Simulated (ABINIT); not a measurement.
## Run report: LaAg, geometry relaxation (part 1 of 2)

LaAg (Pm-3m, 2 atoms in the cell), computed with Kohn-Sham DFT of a periodic cell, LDA, JTH PAW LDA v2.0, no spin polarisation (ABINIT 10.8.3).

The structure derives from an entry of the Crystallography Open Database.

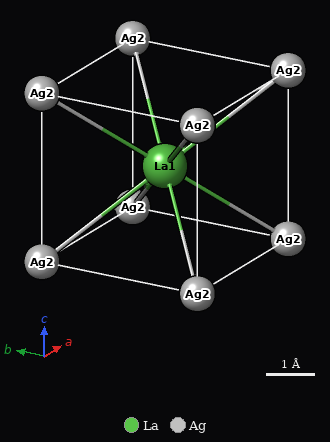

The input geometry (ball-and-stick view of the cell of the calculation, seen at an oblique angle; atoms are numbered from 1 in the order of the input). An atom can appear more than once, as a periodic image. Near neighbours in the periodic cell (some may lie outside the picture): La has 8 Ag at 3.26 Å; Ag has 8 La at 3.26 Å.

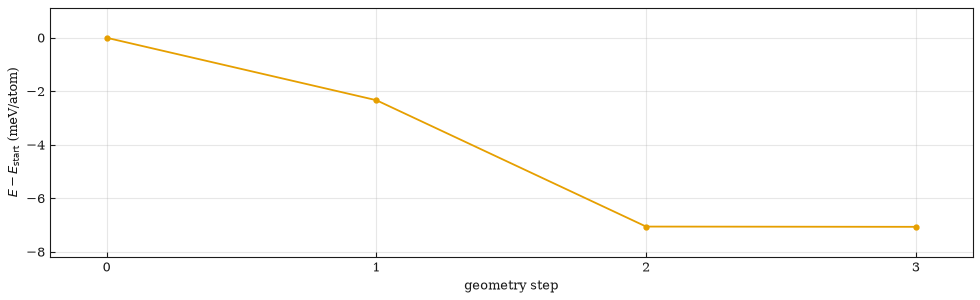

Progress of the relaxation, step by step (steps are counted from 0).

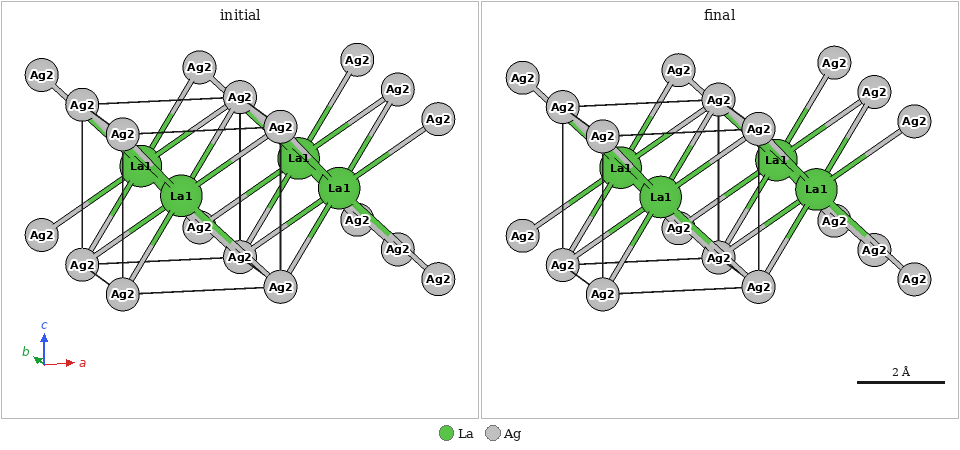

Before (left) and after (right) the relaxation, at one scale (ball-and-stick view of the cell of the calculation, repeated 2 × 2 × 1, seen slightly off an axis). Over 3 geometry steps the energy falls by 7.1 meV per atom. All forces vanish by symmetry, so only the cell relaxes. No atom moves by more than 0.005 Å relative to the cell. Cell: a = b = c 3.760 → 3.713 Å (−1.2 %). Volume −3.7 %. Among the contacts that change: La1–Ag2 3.256 → 3.216 Å. The space group stays Pm-3m (No. 221). (Atoms are counted from 1 in the order of the input.)

These pictures come from the run below.

**Input**
```
# Pseudopotentials
pp_dirpath "./"
pseudos "La.LDA_PW-JTH.xml, Ag.LDA_PW-JTH.xml"

# Structure
acell 3*1.0
rprim
     7.1053702286     0.0000000000     0.0000000000
     0.0000000000     7.1053702286     0.0000000000
     0.0000000000     0.0000000000     7.1053702286
ntypat 2
znucl 57 47
natom 2
typat 1 2
chkprim 0
chksymtnons 0
tolsym 1.0e-6
xred
            1/2            1/2            1/2
            0.0            0.0            0.0

# Plane-wave basis
ecut 20.0
pawecutdg 40.0
ecutsm 0.5

# k points
kptopt 1
ngkpt 5 5 5
nshiftk 1
shiftk 0.0 0.0 0.0

# Exchange and correlation
ixc 7

# Bands and occupations
nband 18
occopt 3
tsmear 0.00183747

# SCF cycle
nstep 80
tolvrs 1.0e-10

# Output
iomode 3
prteig 0
prtebands 0
prtwf 0
prtden 0

# Relaxation
ionmov 2
optcell 2
ntime 50
tolmxf 2.0e-5
dilatmx 1.08
```

Launched with:
```bash
mpirun --bind-to none -np 4 abinit run.abi > log 2>&1
```

**Output**
```
.Version 10.8.3 of ABINIT
 Symmetries : space group Pm -3 m (#221); Bravais cP (primitive cubic)
================================================================================
 Values of the parameters that define the memory need of the present run
     intxc =       0    ionmov =       2      iscf =      17    lmnmax =      32
     lnmax =       8     mgfft =      32  mpssoang =       4    mqgrid =    3001
     natom =       2  nloc_mem =       2    nspden =       1   nspinor =       1
    nsppol =       1      nsym =      48    n1xccc =       1    ntypat =       2
    occopt =       3   xclevel =       1
       mpw =        1947          nfft =       32768          nkpt =          10
Pmy_natom=         1
 PAW method is used; the additional fine FFT grid is defined by:
   mgfftf=        45    nfftf =     91125
================================================================================
================================================================================

--------------------------------------------------------------------------------
------------- Echo of variables that govern the present computation ------------
--------------------------------------------------------------------------------
 -outvars: echo values of preprocessed input variables --------
            acell      1.0000000000E+00  1.0000000000E+00  1.0000000000E+00 Bohr
              amu      1.38905500E+02  1.07868200E+02
          chkprim           0
      chksymtnons           0
          dilatmx      1.08000000E+00
             ecut      2.00000000E+01 Hartree
           ecutsm      5.00000000E-01 Hartree
           ionmov           2
              ixc           7
         kptrlatt        5    0    0      0    5    0      0    0    5
          kptrlen      3.55268511E+01
            natom           2
            nband          18
            ngfft          32      32      32
          ngfftdg          45      45      45
             nkpt          10
            nstep          80
             nsym          48
            ntime          50
           ntypat           2
           occopt           3
          optcell           2
        pawecutdg      4.00000000E+01 Hartree
           prtden           0
        prtebands           0
           prteig           0
            prtwf           0
            rprim      7.1053702286E+00  0.0000000000E+00  0.0000000000E+00
                       0.0000000000E+00  7.1053702286E+00  0.0000000000E+00
                       0.0000000000E+00  0.0000000000E+00  7.1053702286E+00
          spgroup         221
           tolmxf      2.00000000E-05
           tolsym      1.00000000E-06
           tolvrs      1.00000000E-10
           tsmear      1.83747000E-03 Hartree
            typat      1  2
           useylm           1
           xangst      1.8799999987E+00  1.8799999987E+00  1.8799999987E+00
                       0.0000000000E+00  0.0000000000E+00  0.0000000000E+00
            xcart      3.5526851143E+00  3.5526851143E+00  3.5526851143E+00
                       0.0000000000E+00  0.0000000000E+00  0.0000000000E+00
             xred      5.0000000000E-01  5.0000000000E-01  5.0000000000E-01
                       0.0000000000E+00  0.0000000000E+00  0.0000000000E+00
            znucl       57.00000   47.00000

================================================================================

 chkinp: Checking input parameters for consistency.

================================================================================
== DATASET  1 ==================================================================

--- !DatasetInfo
iteration_state: {dtset: 1, }
dimensions: {natom: 2, nkpt: 10, mband: 18, nsppol: 1, nspinor: 1, nspden: 1, mpw: 1947, }
cutoff_energies: {ecut:  20.0, pawecutdg:  40.0, }
electrons: {nelect:   2.20000000E+01, charge:   0.00000000E+00, occopt:   3.00000000E+00, tsmear:   1.83747000E-03, }
meta: {optdriver: 0, ionmov: 2, optcell: 2, iscf: 17, paral_kgb: 0, }
...

 Exchange-correlation functional for the present dataset will be:
  LDA: Perdew-Wang 92 LSD fit to Ceperley-Alder data - ixc=7
  J.P.Perdew and Y.Wang, PRB 45, 13244 (1992)

 Real(R)+Recip(G) space primitive vectors, cartesian coordinates (Bohr,Bohr^-1):
 R(1)=  7.1053702  0.0000000  0.0000000  G(1)=  0.1407386  0.0000000  0.0000000
 R(2)=  0.0000000  7.1053702  0.0000000  G(2)=  0.0000000  0.1407386  0.0000000
 R(3)=  0.0000000  0.0000000  7.1053702  G(3)=  0.0000000  0.0000000  0.1407386
 Unit cell volume ucvol=  3.5872375E+02 bohr^3
 Angles (23,13,12)=  9.00000000E+01  9.00000000E+01  9.00000000E+01 degrees

 Coarse grid specifications (used for wave-functions):

 getcut: wavevector=  0.0000  0.0000  0.0000  ngfft=  32  32  32
         ecut(hartree)=     23.328   => boxcut(ratio)=   2.07138

 Fine grid specifications (used for densities):

 getcut: wavevector=  0.0000  0.0000  0.0000  ngfft=  45  45  45
         ecut(hartree)=     46.656   => boxcut(ratio)=   2.01394

--- Pseudopotential description ------------------------------------------------
- pspini: atom type   1  psp file is ./La.LDA_PW-JTH.xml
 Pseudopotential format is: paw10
 basis_size (lnmax)=  8 (lmn_size= 32), orbitals=   0   0   1   1   2   2   3   3
 Spheres core radius: rc_sph= 2.51647158
 Shapefunction is SIN type: shapef(r)=[sin(pi*r/rshp)/(pi*r/rshp)]**2
 Radius for shape functions =  1.95079210
 Compensation charge density is not taken into account in XC energy/potential

- pspini: atom type   2  psp file is ./Ag.LDA_PW-JTH.xml
 Pseudopotential format is: paw10
 basis_size (lnmax)=  6 (lmn_size= 18), orbitals=   0   0   1   1   2   2
 Spheres core radius: rc_sph= 2.51516130
 Shapefunction is BESSEL type: shapef(r,l)=aa(1,l)*jl(q(1,l)*r)+aa(2,l)*jl(q(2,l)*r)
 Radius for shape functions =  2.20290272
 Compensation charge density is not taken into account in XC energy/potential

   2.28017151E+03                                ecore*ucvol(ha*bohr**3)
--------------------------------------------------------------------------------

================================================================================

=== [ionmov= 2] Broyden-Fletcher-Goldfarb-Shanno method (forces)
================================================================================

--- Iteration: ( 1/50) Internal Cycle: (1/1)
--------------------------------------------------------------------------------

---SELF-CONSISTENT-FIELD CONVERGENCE--------------------------------------------

--- !BeginCycle
iteration_state: {dtset: 1, itime: 1, icycle: 1, }
solver: {iscf: 17, nstep: 80, nline: 4, wfoptalg: 10, }
tolerances: {tolvrs: 1.00E-10, }
...

     iter   Etot(hartree)      deltaE(h)  residm     nres2
 ETOT  1  -70.436421852973    -7.044E+01 1.526E-01 1.783E+01
 ETOT  2  -70.605828844794    -1.694E-01 9.414E-03 1.108E+01
 ETOT  3  -70.545822618982     6.001E-02 2.399E-03 4.872E-01
 ETOT  4  -70.543988906728     1.834E-03 1.406E-03 4.826E-02
 ETOT  5  -70.544010055310    -2.115E-05 3.051E-04 7.139E-03
 ETOT  6  -70.543995154641     1.490E-05 6.163E-04 1.158E-04
 ETOT  7  -70.543995112613     4.203E-08 1.422E-04 1.331E-05
 ETOT  8  -70.543995158583    -4.597E-08 1.737E-04 6.608E-06
 ETOT  9  -70.543995129795     2.879E-08 7.138E-05 1.009E-06
 ETOT 10  -70.543995125363     4.432E-09 7.876E-05 3.970E-08
 ETOT 11  -70.543995125555    -1.927E-10 3.297E-05 1.527E-08
 ETOT 12  -70.543995125486     6.929E-11 3.316E-05 9.397E-11

 At SCF step   12       nres2   =  9.40E-11 < tolvrs=  1.00E-10 =>converged.

 Cartesian components of stress tensor (hartree/bohr^3)
  sigma(1 1)=  7.62841151E-05  sigma(3 2)=  0.00000000E+00
  sigma(2 2)=  7.62841151E-05  sigma(3 1)=  0.00000000E+00
  sigma(3 3)=  7.62841151E-05  sigma(2 1)=  0.00000000E+00

--- !ResultsGS
iteration_state: {dtset: 1, itime: 1, icycle: 1, }
comment   : Summary of ground state results
lattice_vectors:
- [  7.1053702,   0.0000000,   0.0000000, ]
- [  0.0000000,   7.1053702,   0.0000000, ]
- [  0.0000000,   0.0000000,   7.1053702, ]
lattice_lengths: [   7.10537,    7.10537,    7.10537, ]
lattice_angles: [ 90.000,  90.000,  90.000, ] # degrees, (23, 13, 12)
lattice_volume:   3.5872375E+02
convergence: {deltae:  6.929E-11, res2:  9.397E-11, residm:  3.316E-05, diffor: null, }
etotal    :  -7.05439951E+01
entropy   :   0.00000000E+00
fermie    :   1.53163743E-01
cartesian_stress_tensor: # hartree/bohr^3
- [  7.62841151E-05,   0.00000000E+00,   0.00000000E+00, ]
- [  0.00000000E+00,   7.62841151E-05,   0.00000000E+00, ]
- [  0.00000000E+00,   0.00000000E+00,   7.62841151E-05, ]
pressure_GPa:  -2.2444E+00
xred      :
- [  5.0000E-01,   5.0000E-01,   5.0000E-01, La]
- [  0.0000E+00,   0.0000E+00,   0.0000E+00, Ag]
cartesian_forces: # hartree/bohr
- [ -0.00000000E+00,  -0.00000000E+00,  -0.00000000E+00, ]
- [ -0.00000000E+00,  -0.00000000E+00,  -0.00000000E+00, ]
force_length_stats: {min:   0.00000000E+00, max:   0.00000000E+00, mean:   0.00000000E+00, }
...

 Integrated electronic density in atomic spheres:
 ------------------------------------------------
 Atom  Sphere_radius  Integrated_density
    1        2.51647          7.89394115
    2        2.51516          9.83241376

---OUTPUT-----------------------------------------------------------------------

 Cartesian coordinates (xcart) [bohr]
  3.55268511430000E+00  3.55268511430000E+00  3.55268511430000E+00
  0.00000000000000E+00  0.00000000000000E+00  0.00000000000000E+00
 Reduced coordinates (xred)
  5.00000000000000E-01  5.00000000000000E-01  5.00000000000000E-01
  0.00000000000000E+00  0.00000000000000E+00  0.00000000000000E+00
 Cartesian forces (fcart) [Ha/bohr]; max,rms= 0.00000E+00 0.00000E+00 (free atoms)
 -0.00000000000000E+00 -0.00000000000000E+00 -0.00000000000000E+00
 -0.00000000000000E+00 -0.00000000000000E+00 -0.00000000000000E+00
 Gradient of E wrt nuclear positions in reduced coordinates (gred)
  0.00000000000000E+00  0.00000000000000E+00  0.00000000000000E+00
  0.00000000000000E+00  0.00000000000000E+00  0.00000000000000E+00
 Scale of Primitive Cell (acell) [bohr]
  1.00000000000000E+00  1.00000000000000E+00  1.00000000000000E+00
 Real space primitive translations (rprimd) [bohr]
  7.10537022860000E+00  0.00000000000000E+00  0.00000000000000E+00
  0.00000000000000E+00  7.10537022860000E+00  0.00000000000000E+00
  0.00000000000000E+00  0.00000000000000E+00  7.10537022860000E+00
 Unitary Cell Volume (ucvol) [Bohr^3]=  3.58723754104318E+02
 Angles (23,13,12)= [degrees]
  9.00000000000000E+01  9.00000000000000E+01  9.00000000000000E+01
 Lengths [Bohr]
  7.10537022860000E+00  7.10537022860000E+00  7.10537022860000E+00
 Stress tensor in cartesian coordinates (strten) [Ha/bohr^3]
  7.62841151237224E-05  0.00000000000000E+00  0.00000000000000E+00
  0.00000000000000E+00  7.62841151237502E-05  0.00000000000000E+00
  0.00000000000000E+00  0.00000000000000E+00  7.62841151237537E-05
 Total energy (etotal) [Ha]= -7.05439951254861E+01

--- Iteration: ( 2/50) Internal Cycle: (1/1)
--------------------------------------------------------------------------------

---SELF-CONSISTENT-FIELD CONVERGENCE--------------------------------------------

--- !BeginCycle
iteration_state: {dtset: 1, itime: 2, icycle: 1, }
solver: {iscf: 17, nstep: 80, nline: 4, wfoptalg: 10, }
tolerances: {tolvrs: 1.00E-10, }
...

     iter   Etot(hartree)      deltaE(h)  residm     nres2
 ETOT  1  -70.544465146110    -7.054E+01 5.939E-05 9.339E-02
 ETOT  2  -70.544343664796     1.215E-04 2.936E-05 5.031E-02
 ETOT  3  -70.544166120766     1.775E-04 5.040E-04 1.031E-03
 ETOT  4  -70.544166829028    -7.083E-07 3.699E-05 1.092E-04
 ETOT  5  -70.544166622620     2.064E-07 3.190E-04 8.937E-06
 ETOT  6  -70.544166594977     2.764E-08 2.260E-05 1.926E-07
 ETOT  7  -70.544166595944    -9.667E-10 2.544E-04 2.067E-08
 ETOT  8  -70.544166596003    -5.910E-11 1.756E-05 4.976E-10
 ETOT  9  -70.544166595999     3.752E-12 2.001E-04 4.488E-11

 At SCF step    9       nres2   =  4.49E-11 < tolvrs=  1.00E-10 =>converged.

 Cartesian components of stress tensor (hartree/bohr^3)
  sigma(1 1)=  6.31395169E-05  sigma(3 2)=  0.00000000E+00
  sigma(2 2)=  6.31395169E-05  sigma(3 1)=  0.00000000E+00
  sigma(3 3)=  6.31395169E-05  sigma(2 1)=  0.00000000E+00
```

Cost: the LDA cell relaxation behind this (2 atoms in its input) took 26 s of wall time on 4 MPI ranks of AMD EPYC 7R43 (Zen 3). The host was shared with other jobs.
